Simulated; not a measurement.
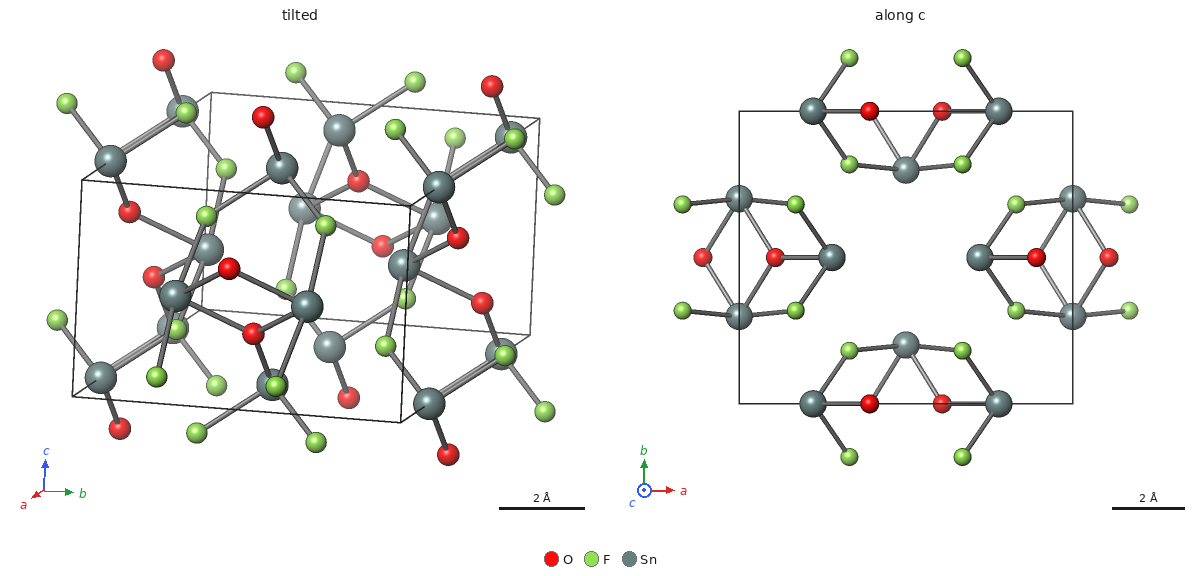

Ball-and-stick representation of a periodic structure, projected slightly off an axis and along the c axis. The frame is the conventional unit cell; atoms at its boundary are shown with their periodic copies. A few atoms beyond the faces are included. Cell: a = 9.41 Å, b = 8.18 Å, c = 5.14 Å, α = 90.00°, β = 97.90°, γ = 90.00°.

Provenance: a structure as deposited in the Crystallography Open Database, scaled to 103.8 % of the listed volume. The atoms were relaxed in a fixed cell with DFT, PAW plane waves, PBEsol.

### State composition, symmetry and coordination.

The formula is Sn2OF2. The lattice is base-centred monoclinic and the space group C2/m (No. 12). The cell has 20 atoms, namely 8 Sn, 4 O, 8 F. The O atoms are each bonded to three Sn at about 2.1 Å. F is linked to two Sn in a bent arrangement at about 2.1 to 2.4 Å. Sn takes two kinds of site: 4h with two O and two F (about 2.1 Å to O, 2.4 Å to F); 4i with two F and one O in a trigonal pyramidal arrangement (about 2.1 Å to F, 2.1 Å to O). The bonds build Sn2OF2 chains along [001].

All computed values are from the program, DFT, PAW plane waves, PBEsol. Settings: plane waves up to 420 eV, k-points about 0.31 Å⁻¹ apart, Gaussian smearing of 0.17 eV, no spin polarisation.

### What is the electronic character?

A semiconductor at this level, with a gap of 2.66 eV on the k-mesh.

### What does a Bader analysis give?

Sn +1.41 e; O -1.24 e; F -0.79 e.

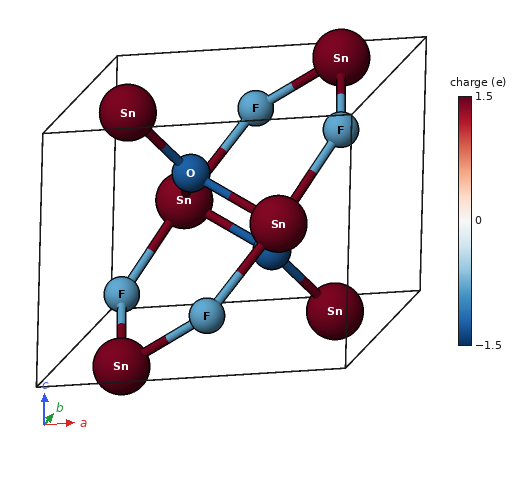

The atoms coloured by those charges. The run's cell of 10 atoms is drawn, so axes and origin can differ from the first picture.

### Does the calculation find this structure at rest?

No. The largest force is 0.01 eV/Å. The pressure is -1.1 GPa, so the cell would contract.
